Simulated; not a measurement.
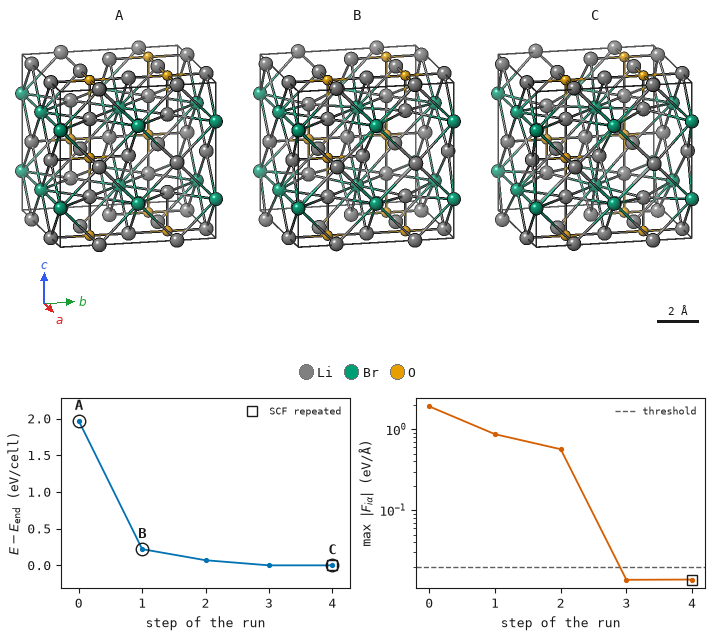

Frames of a relaxation of a defect cell of composition Li12Br4O3 (cell charge +2), marked on the history of the run. The picture is a ball-and-stick view of the conventional cell (2 times the calculation's cell) (origin shifted), seen slightly off an axis. Lengths and directions refer to the drawn axes.

Case: O vacancy, atoms relaxed.

Level of theory: DFT PBE, scalar-relativistic, plane waves, PAW. Settings: plane-wave cutoff 420 eV; k-point mesh 4 × 4 × 4; occupations gaussian; smearing width 0.05 eV; no spin polarisation; atoms relaxed in a fixed cell; force threshold 0.02 eV/Å; at most 50 steps.

**Describe the path.**

The energy falls by 1.969 eV per cell of the calculation in 3 accepted moves (4 points after the start). The largest force component goes from 1.9 to 0.014 eV/Å. 1 step only repeated the SCF at the same geometry. The largest moves, 0.28 Å, are those of Li atoms. O and Br stay in place. The lattice vectors keep their values. Some distances before and after: Li–O 1.994 → 1.718 Å, Br–Li 2.819 → 2.833 Å. Bond angles that change, for instance: Br–Li–Br 180.0° → 168.8°, Br–Li–O 90.0° → 95.6°. From step 0 to 1: Li atoms move most (0.19 Å), energy −1.748 eV per cell of the calculation. From step 1 to 4: Li atoms move most (0.08 Å), energy −0.221 eV per cell of the calculation.

| step | E − E(0), meV/atom | largest force component, eV/Å | note |
| --- | --- | --- | --- |
| 0 | 0.00 | 1.9179 |  |
| 1 | -92.01 | 0.8696 |  |
| 2 | -99.97 | 0.5673 |  |
| 3 | -103.64 | 0.0138 |  |
| 4 | -103.64 | 0.0139 | same geometry, SCF repeated |

Limits of the set-up: the periodic images lie only 6.9 Å apart, so the values are limited by the cell's size; the cell is charged, on a uniform background, and energies carry no finite-size correction.

The PBE relaxation behind this (19 atoms in its input) took 6.3 s (wall time) on 4 threads of Intel Xeon 6975P-C (Granite Rapids), with a peak memory of 0.83 GiB. Launch command: `dft run input.yaml --threads 4 --pin off --max-ram 9216MiB --backend cpu --events-out ev --progress --plain --runs-dir out`. The host was shared with other jobs. The program was a development build.
